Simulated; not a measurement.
System: zincblende AlP, space group F-43m (No. 216), 2 atoms in the primitive cell, in a cell relaxed beforehand; cubic a = 5.478 Å. Here all lengths are changed by ±0.5 %, and the atoms are carried along without relaxing. Method: r2SCAN, all-electron LAPW, no spin polarisation, no spin-orbit coupling, 8×8×8 k mesh, fixed occupations.

Unstrained, the conduction levels that are followed lie 1.92 eV (X), 3.28 eV (L) and 3.90 eV (Γ) above the valence top at Γ.

Question: How will the band edges respond?

Answer: For each 1 % of strain: +54 meV at X, −121 meV at L and −275 meV at Γ. Over dlnV = 3 % that gives deformation potentials of +1.8 eV at X, −4.0 eV at L and −9.2 eV at Γ, against the valence top.

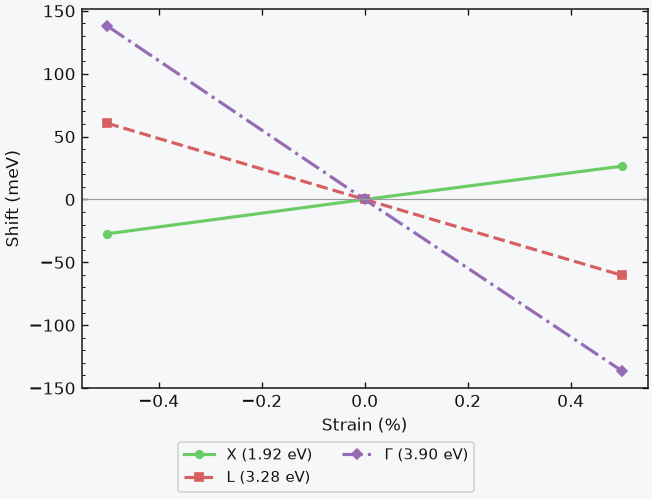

Shifts of the lowest conduction level at the points named, against the centre of the valence top at Γ (unstrained energies in the legend).

LDA, GGA and most meta-GGA functionals understate gaps.

Run times: 3 timed runs behind this (inputs of 2 atoms) took 5.2 to 5.7 s of wall time each, on one thread of Intel Xeon 6975P-C (Granite Rapids). The hosts were shared, so the times are rough. The program was a development build.
